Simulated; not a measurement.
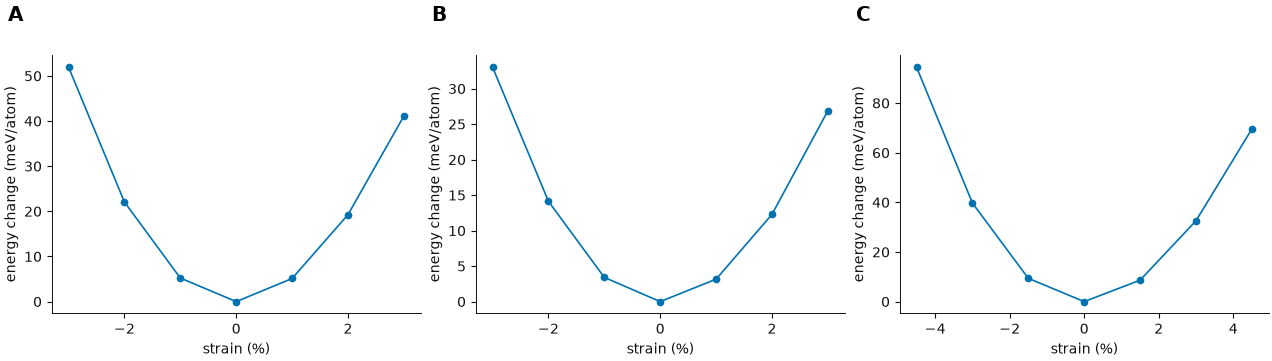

Each panel shows the energy change against strain for one of these solids: KTaO₃, Pm-3m (No. 221), 12.7 Å³/atom, strain kind biaxial ab; Rh, P6_3/mmc (No. 194), 13.5 Å³/atom, strain kind biaxial ab; WSe₂, P6_3/mmc (No. 194), 20.4 Å³/atom, strain kind isotropic.

Calculation: energy, stress and cell of a relaxed crystal along a series of strains, atoms and what the cell freedom names relaxed within the symmetry; stress is positive in compression; plane waves with PAW datasets, Γ-centred k mesh; energies extrapolated to zero smearing. Level: PBEsol, no spin polarisation.

Q: Which panel belongs to which solid?

A: A is Rh (energy change from 0.00 meV/atom to 51.94 meV/atom); B is WSe₂ (energy change from 0.00 meV/atom to 33.03 meV/atom); C is KTaO₃ (energy change from 0.00 meV/atom to 94.47 meV/atom).

Cost: 21 timed runs behind this (inputs of 4 to 6 atoms) needed 4 to 84 s of wall time each (median 53 s), on one thread of Arm Neoverse V1 or Arm Neoverse V2. The hosts were shared, so the times are rough. The program was a development build.
